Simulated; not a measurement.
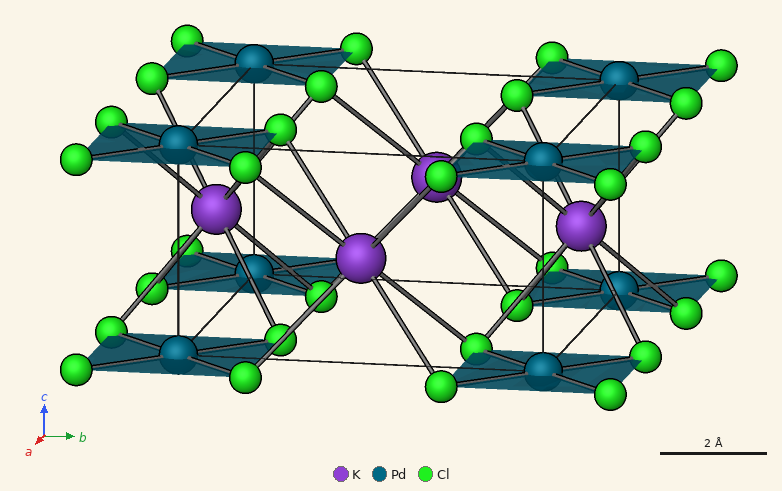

Crystal structure, polyhedral style, seen slightly off an axis. The wireframe shows the conventional unit cell. A few atoms beyond the faces are included.

K2PdCl4, space group P4/mmm (No. 123), a = 7.074 Å, b = 7.074 Å, c = 4.090 Å, α = 90.00°, β = 90.00°, γ = 90.00°. The model was built from a structure as deposited in the Crystallography Open Database. Earlier steps of the study may have refined or changed the cell and positions. A calculation with the program used it as input.

This one geometry was computed with an electronic-structure code (DFT, plane waves, PAW) at five levels of theory: PBE with spin-orbit coupling, PBE0, PBE, HSE06 and r2SCAN. It was relaxed beforehand with r2SCAN.

**How does the band gap change with the level of theory?**

PBE with spin-orbit coupling: a gap of 1.39 eV, indirect; PBE: a gap of 1.44 eV, indirect; r2SCAN: a gap of 1.72 eV, indirect; HSE06: a gap of 3.15 eV, indirect; PBE0: a gap of 3.92 eV, indirect.

**Collect the results in a table.**

| level | cutoff (eV) | k-mesh of the run's cell | gap (eV) | pressure (GPa) |
| --- | --- | --- | --- | --- |
| PBE with spin-orbit coupling | 420 | 4×4×6 | 1.39 | 1.0 |
| PBE0 | 420 | 2×2×4 | 3.92 | 0.2 |
| PBE | 420 | 4×4×6 | 1.44 | 1.0 |
| HSE06 | 420 | 2×2×4 | 3.15 | 0.3 |
| r2SCAN | 500 | 4×4×6 | 1.72 | 0.0 |

Gaps are taken on the k-mesh, the band path or extra points of each run.

Time and hardware: 5 timed runs behind this (inputs of 7 atoms) took 11 to 91 s of wall time each (median 13 s), on 2 threads of AMD EPYC 7R13 (Zen 3), plus one NVIDIA H100 GPU for 3 of the runs. Of these: PBE band structure, 11 s on 2 threads; PBE0 single point, 91 s on one NVIDIA H100 GPU, with 2 threads. This isn't a like-for-like benchmark. The hosts were shared, so the times are rough. The program was a development build.
